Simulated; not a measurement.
**Run report: Zr, geometry relaxation**

- system: Zr (Fm-3m, 4 atoms in the cell)
- method: DFT PBE, scalar-relativistic, plane waves, PAW, no spin polarisation

The structure derives from a Materials Project entry. It belongs to a series of runs on one base structure; here: 0 of 4 Zr sites taken by Hf, cell and atoms relaxed. Figures and captions count atoms from 1; the log counts them from 0 in places.

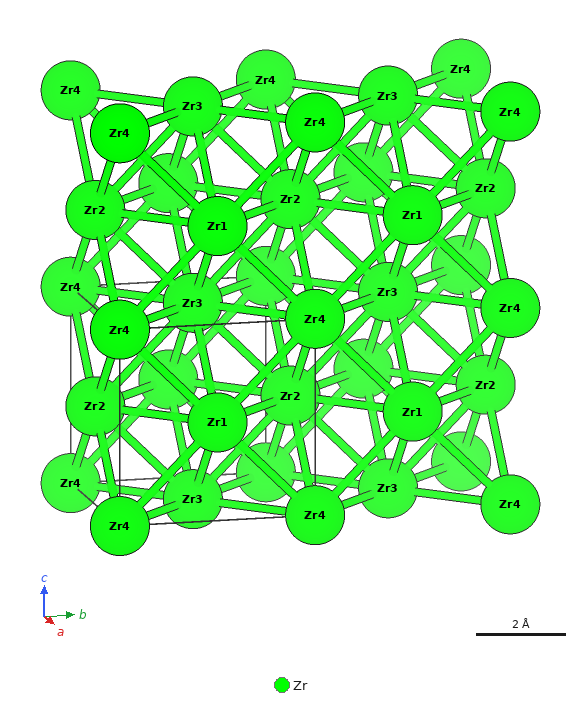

Figure 1. The input geometry (ball-and-stick view of the cell of the calculation, repeated 1 × 2 × 2, seen slightly off an axis; atoms are numbered from 1 in the order of the input). Near neighbours in the crystal (not all of them lie inside the picture): Zr has 12 Zr at 3.20 Å.

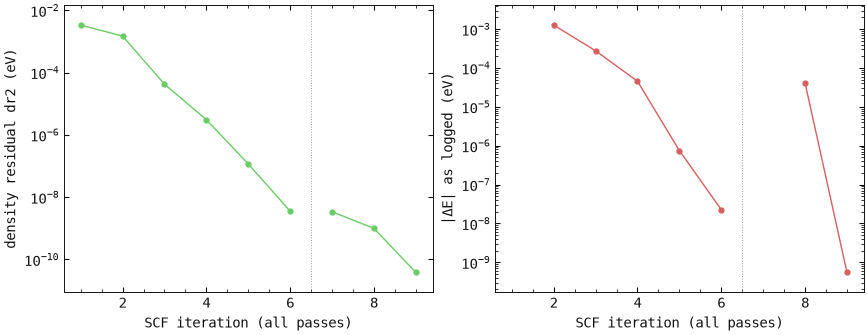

Figure 2. Convergence of the self-consistent field: density residual dr2 and size of the energy change against the SCF iteration. The dotted lines part the SCF passes of the relaxation: geometry steps, rejected trials and re-solves on a re-selected basis. The passes take 6 and 3 iterations.

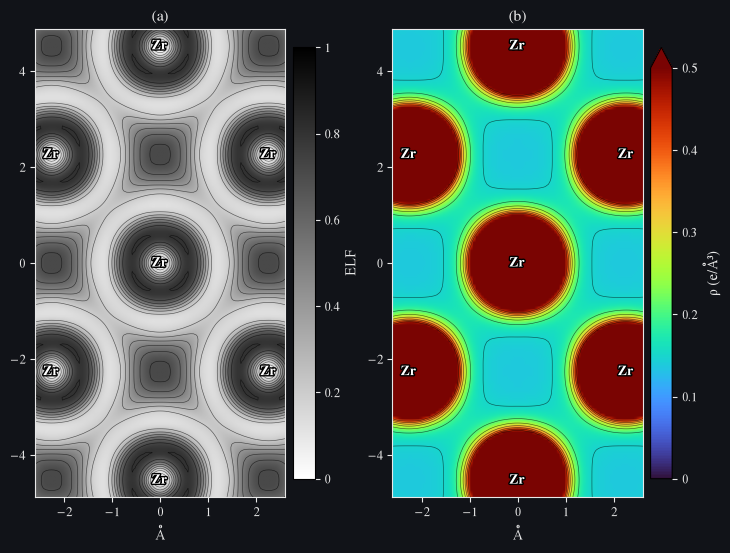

Figure 3. (a) ELF; (b) valence charge density (pseudo) on the (100) plane of the conventional cell. The section cuts through Zr sites. Zr–Zr (3.20 Å): ρ is about 0.17 e/Å³ halfway; the ELF is about 0.20 at the midpoint; no localised pair between them. Away from the nuclei the density in this plane falls to 0.14 e/Å³ at its lowest.The strong features right at Zr lie inside the PAW spheres (semicore, d or f shells) and say nothing about bonding. The plotted fields are those of the smooth pseudo-waves, so they aren't physical inside the PAW spheres.

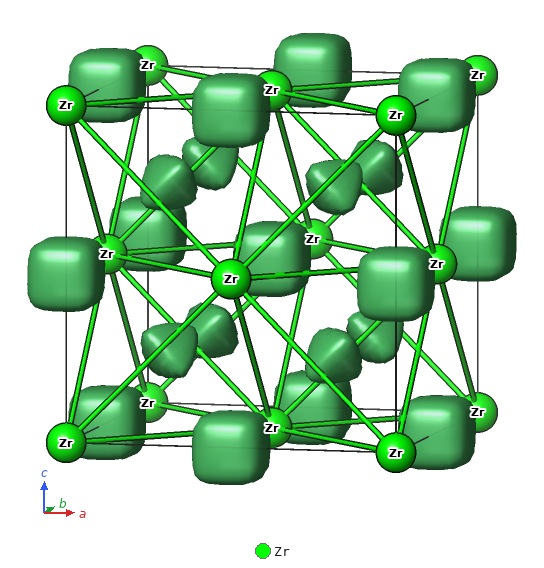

Figure 4. Isosurface of the ELF at 0.55 (green), seen slightly off an axis. Only the valence region is drawn (cores and ρ < 0.01 e/Å³ removed). Sticks mark near contacts. The outline is the cell set on symmetry axes. Values along some short contacts: Zr–Zr (3.20 Å): the ELF is about 0.20 at the midpoint; no localised pair between them.

The input and output of the run follow.

Input file
```yaml
crystal:
  lattice:
    - [4.5269357682, 0.0, 0.0]
    - [0.0, -4.5269357682, 0.0]
    - [0.0, 0.0, -4.5269357682]
  atoms:
    - { symbol: Zr, position: [0.0, 0.5, 0.5] }
    - { symbol: Zr, position: [0.5, 0.0, 0.5] }
    - { symbol: Zr, position: [0.5, 0.5, 0.0] }
    - { symbol: Zr, position: [0.0, 0.0, 0.0] }
basis:
  ecutwfc: 420
kpoints:
  mp_grid: { grid: [10, 10, 10] }
hamiltonian:
  xc: pbe
scf:
  occupations: { method: gaussian, width: 0.1 }
output:
  forces: true
  stress: true
  eigenvalues: true
  write_density: true
  write_potential: true
  elf: true
  volumetric_format: npy
relax:
  adjacent_minimum: "off"
  f_tol: 0.015
  max_steps: 60
  cell: { stress_tol: 0.15 }
```

Launched with:
```bash
dft run input.yaml --threads 1 --pin off --max-ram 2560MiB --backend cpu --events-out ev --progress --plain --runs-dir out
```

Log
```
Engine: dft, x86_64-unknown-linux-gnu
Pseudopotentials: kind: paw
Pseudopotential: Zr, paw, valence charge 12, recommended cutoff 420 eV (normal), Zr.paw
Functional definition: PBE
  parameter kappa = 0.804
  parameter beta = 0.06672455060314922
  exchange = pbe_x(kappa = kappa, mu = beta*pi^2/3)
  correlation = pbe_c(beta = beta)
Crystal: 4 atoms, lattice volume = 92.771 Å³
Basis set: ecut = 420 eV, 1839 PW (Γ), exchange–correlation on 64×64×64 points (8 copies of the dense FFT grid, shifted against one another)
Bands: 29, of which v1, the nominal top of the filled ones, is band 24 counted from 1 (23 counted from 0)
Symmetry: 192 space group operations
Space group: Fm-3m (ITA 225), of the structure as read, at distance tolerance 4.5e-5 Å
k-points: 56 of 1000
Non-local potential: Zr, projectors of the file, l = 0: 3, l = 1: 2, l = 2: 2, l = 3: 2
PAW form: soft (Blöchl's): semilocal exchange-correlation on the pseudo side does not see the compensation charge
PAW one-centre angular grid: Zr, 590 points (default); XC on 64 Gauss nodes
Initial density: superposition of atomic densities (neutral atoms: chi_scale 0, normalization atom), corrected by the library's trained network
Initial wavefunctions: pseudopotential atomic-orbital guess
Functional: x = pbe(κ = 0.804, μ = 0.2195149727645171), c = pbe(β = 0.06672455060314922)
SCF iter   1: F=—  HF=-16735.207381 eV  |F-HF|=—  |Δ(HF+E_count)|=         —  Δρ=2.36e-3  dr2=3.35e-3  ethr=1.77e-3  ⟨swp⟩=4.0  Hψ=5803  notcnv=0
preconditioner: auto → Kerker (q_TF=auto, 2.445 Å⁻¹)  [metal: Δε(μ)=0.009 eV  Ē_g=2.538 eV  σ=0.100 eV  W_gap=0.05  n_scr=26 (ndim 8)  ℏωp=15.4 eV  f_vac=0.000  D(μ)=5.89/eV (n_scr^D=56)]
SCF iter   2: F=—  HF=-16735.206115 eV  |F-HF|=—  |Δ(HF+E_count)|=   1.27e-3  Δρ=1.49e-3  dr2=1.49e-3  ethr=6.97e-6  ⟨swp⟩=2.1  Hψ=2759  notcnv=0
SCF iter   3: F=—  HF=-16735.206392 eV  |F-HF|=—  |Δ(HF+E_count)|=   2.77e-4  Δρ=2.78e-4  dr2=4.24e-5  ethr=3.10e-6  ⟨swp⟩=2.0  Hψ=2043  notcnv=0
SCF iter   4: F=—  HF=-16735.206347 eV  |F-HF|=—  |Δ(HF+E_count)|=   4.55e-5  Δρ=6.78e-5  dr2=3.06e-6  ethr=8.82e-8  ⟨swp⟩=2.8  Hψ=2927  notcnv=0
SCF iter   5: F=—  HF=-16735.206348 eV  |F-HF|=—  |Δ(HF+E_count)|=   7.49e-7  Δρ=1.50e-5  dr2=1.16e-7  ethr=6.39e-9  ⟨swp⟩=2.0  Hψ=2026  notcnv=0
SCF iter   6: F=-16735.206348 eV  HF=-16735.206348 eV  |F-HF|=4.77e-10  |Δ(HF+E_count)|=   2.25e-8  Δρ=3.71e-6  dr2=3.53e-9  ethr=2.08e-10  ⟨swp⟩=7.5  Hψ=9004  notcnv=0
SCF 1 converged in 6 iterations: F = -16735.206348 eV  dr2 = 3.53e-9
  greatest PAW one-centre occupation: 0.996 electrons in one spin orbital (limit 2), on the Zr atom at site 3 (counted from 0), in its partial waves of l = 0
relax step   1: F+E_penalty+E_count = -16735.20634772 eV  Δ(F+E_penalty+E_count) = +0.000e0 eV  max|allowed force component| = 4.470e-30 eV/Å  Δτ_max = 0.0000 Å  P = +0.026 GPa  Ω = 92.771 Å³  (6 SCF iters, dr2 threshold 1.00e-7 eV, accepted)
Initial density: handed on by an earlier stage of this run
Initial wavefunctions: pseudopotential atomic-orbital guess (no wavefunctions were taken with the density)
iter 1 solved again at ethr=2.41e-8 eV; its pass at ethr=3.10e-3 eV (dr2=1.16e-5 eV) is discarded
SCF iter   1: F=—  HF=-16735.206389 eV  |F-HF|=—  |Δ(HF+E_count)|=         —  Δρ=3.69e-6  dr2=3.39e-9  ethr=2.41e-8  ⟨swp⟩=3.1  Hψ=10675  notcnv=0
preconditioner: auto → Kerker (q_TF=auto, 2.445 Å⁻¹)  [metal: Δε(μ)=0.008 eV  Ē_g=2.538 eV  σ=0.100 eV  W_gap=0.05  n_scr=26 (ndim 8)  ℏωp=15.4 eV  f_vac=0.000  D(μ)=5.91/eV (n_scr^D=56)]
SCF iter   2: F=—  HF=-16735.206348 eV  |F-HF|=—  |Δ(HF+E_count)|=   4.09e-5  Δρ=2.00e-6  dr2=9.88e-10  ethr=7.06e-12  ⟨swp⟩=2.6  Hψ=3130  notcnv=0
SCF iter   3: F=-16735.206348 eV  HF=-16735.206348 eV  |F-HF|=1.82e-11  |Δ(HF+E_count)|=  5.49e-10  Δρ=3.06e-7  dr2=3.82e-11  ethr=1.00e-12  ⟨swp⟩=6.3  Hψ=7766  notcnv=0
SCF 2 converged in 3 iterations: F = -16735.206348 eV  dr2 = 3.82e-11
relax step   2: F+E_penalty+E_count = -16735.20634772 eV  Δ(F+E_penalty+E_count) = -8.367e-10 eV  max|allowed force component| = 1.681e-29 eV/Å  Δτ_max = 0.0000 Å  P = +0.026 GPa  Ω = 92.771 Å³  stress off target by 2.62e-2 GPa  SCF on the basis re-selected at this cell (its energy is not comparable with the rows above)  (3 SCF iters)
basis re-selected at this cell: Δ(F+E_penalty+E_count) = -8.367e-10 eV, ΔP = +0.000 GPa vs the last step (what re-selecting the basis moved, of the pressure what is left beyond the Pulay correction that the steps carried, after the strain that the cell walked since its last selection, with what the two solves' SCF thresholds leave and, on support functions, any second-order correction that the steps lacked; it is no measure of the basis error at this ecutwfc). This SCF's stress stands 2.62e-2 GPa from its target on what of the cell is left free (relax.cell.stress_tol is 1.50e-1 GPa) and its largest allowed force component is 1.68e-29 eV/Å (relax.f_tol is 1.50e-2 eV/Å): within both
SCF converged after 3 iterations
Free energy (F): -16735.206348 eV
Harris-Foulkes:  -16735.206348 eV  (|F-HF|=1.82e-11)
Internal energy: -16735.176816 eV  (E = F + TS)
E sigma→0 (E₀):  -16735.191582 eV
Entropy (-TS):   -0.029532 eV (-7.383 meV/atom)
Fermi energy:    13.950530 eV
--- Per-component energies (eV) ---
  E_band       = -383.473882
  E_kinetic    = 1331.205687
  E_local      = -2500.344970  (includes V_loc(G=0)·N_el)
  E_nonlocal   = 322.444732
  E_hartree    = 774.145596
  E_xc         = -645.855597
  E_vxc        = -762.699354  (∫ρ·V_xc dr)
  E_paw        = -11816.608533  (= ΣΔE_a)
  E_vpaw       = -322.371501  (= ΣTr[D̂ρ^β])
  E_aug_tail   = 0.000099  (compensation charges beyond the density's cutoff)
  E_ewald      = -4200.163829
  E_smearing   = -0.029532  (= −TS)
  E_closure    = 0.000000  (closes the sum)
  Σ components = -16735.206348   (vs F -16735.206348, Δ=0.00e0)
--- Forces (eV/Å), atoms counted from 1 ---
  atom   1  Zr     0.00000000     0.00000000    -0.00000000
  atom   2  Zr     0.00000000     0.00000000     0.00000000
  atom   3  Zr     0.00000000     0.00000000    -0.00000000
  atom   4  Zr     0.00000000     0.00000000    -0.00000000
  max |Σ_I F_I| component: 1.17e-28 eV/Å
--- Stress (GPa, compression-positive) ---
        0.026210       0.000000       0.000000
        0.000000       0.026210       0.000000
        0.000000       0.000000       0.026210
  P = ⅓ Tr σ = 0.0262 GPa (0.262 kbar)
--- Band table (eV; the first three rows and the last of 56) ---
  k-point 0: bands = ["-34.7270", "-34.5374", "-34.5374", "-34.5374", "-13.1517", "-13.1517", "-13.1517", "-12.5891", "-12.5891", "-12.5891", "-12.5891", "-12.5891", "-12.5891", "-12.2446", "-12.2446", "-12.2446", "8.4099", "10.9728", "10.9728", "10.9728", "11.7655", "11.7655", "11.7655", "14.9378", "14.9378", "14.9378", "16.9705", "16.9705", "16.9705"]
  k-point 1: bands = ["-34.7224", "-34.5421", "-34.5373", "-34.5373", "-13.1386", "-13.1386", "-13.1318", "-12.6036", "-12.6036", "-12.5907", "-12.5907", "-12.5809", "-12.5809", "-12.2695", "-12.2532", "-12.2532", "8.5184", "11.0162", "11.0624", "11.0624", "11.8195", "11.8423", "11.8423", "14.8140", "15.0017", "15.0017", "16.6240", "16.6240", "16.7060"]
  k-point 2: bands = ["-34.7091", "-34.5557", "-34.5372", "-34.5372", "-13.1004", "-13.1004", "-13.0737", "-12.6454", "-12.6454", "-12.5948", "-12.5948", "-12.5570", "-12.5570", "-12.3410", "-12.2783", "-12.2783", "8.8343", "11.1168", "11.3170", "11.3170", "11.9800", "12.0701", "12.0701", "14.4808", "15.1929", "15.1929", "15.8922", "15.8922", "16.0784"]
  k-point 55: bands = ["-34.5840", "-34.5840", "-34.5840", "-34.5840", "-13.2167", "-13.2167", "-13.2167", "-13.2167", "-12.3705", "-12.3705", "-12.3705", "-12.3705", "-12.3705", "-12.3705", "-12.3705", "-12.3705", "11.0145", "11.0145", "11.0145", "11.0145", "14.7592", "14.7592", "14.7592", "14.7592", "14.7592", "14.7592", "14.7592", "14.7592", "15.0757"]
--- Relaxed structure (1 steps of the walk, 1 accepted, 1 SCFs on fresh bases) ---
  F+E_penalty+E_count = -16735.20634772 eV   max|allowed force component| = 1.681e-29 eV/Å   (the final SCF, on the basis selected at the relaxed cell)
  cell:  # Å, volume = 92.7712 Å³
    - [4.5269357682, 0.0, 0.0]
    - [0.0, -4.5269357682, 0.0]
    - [0.0, 0.0, -4.5269357682]
  atoms:
    - { symbol: Zr, position: [0.0, 0.5, 0.5] }
    - { symbol: Zr, position: [0.5, 0.0, 0.5] }
    - { symbol: Zr, position: [0.5, 0.5, 0.0] }
    - { symbol: Zr, position: [0.0, 0.0, 0.0] }
```

Trajectory as extended XYZ (Å, eV, eV/Å), 2 frames, from step=1 to step=2
```
4
Lattice="4.5269 0.0000 0.0000 0.0000 -4.5269 0.0000 0.0000 0.0000 -4.5269" Properties=species:S:1:pos:R:3:forces:R:3 step=1 energy=-16735.20635 pressure_GPa=0.03
Zr    0.0000   -2.2635   -2.2635    0.0000   0.0000   0.0000
Zr    2.2635    0.0000   -2.2635    0.0000   0.0000   0.0000
Zr    2.2635   -2.2635    0.0000    0.0000   0.0000   0.0000
Zr    0.0000    0.0000    0.0000    0.0000   0.0000   0.0000
4
Lattice="4.5269 0.0000 0.0000 0.0000 -4.5269 0.0000 0.0000 0.0000 -4.5269" Properties=species:S:1:pos:R:3:forces:R:3 step=2 energy=-16735.20635 pressure_GPa=0.03
Zr    0.0000   -2.2635   -2.2635    0.0000   0.0000   0.0000
Zr    2.2635    0.0000   -2.2635    0.0000   0.0000   0.0000
Zr    2.2635   -2.2635    0.0000    0.0000   0.0000   0.0000
Zr    0.0000    0.0000    0.0000    0.0000   0.0000   0.0000
```

Summary

| quantity | value |
| --- | --- |
| outcome | converged |
| space group (tolerance 0.01 Å) | Fm-3m (225) |
| electrons treated | 48 |
| free energy | −16735.2063 eV |
| Fermi energy | 13.951 eV |
| gap on the k-point mesh | none (metallic) |
| pressure | 0.03 GPa |
| final volume | 92.77 Å³ |
| largest force (length of the vector) at the end | under 0.001 eV/Å |
| final cell | a = 4.527 Å, b = 4.527 Å, c = 4.527 Å, α = 90.00°, β = 90.00°, γ = 90.00° |
| hardware | 1 thread of Intel Xeon (Granite Rapids), 64 GiB of memory available, shared host |
| wall time | 8.2 s |
| peak memory | 0.48 GiB |
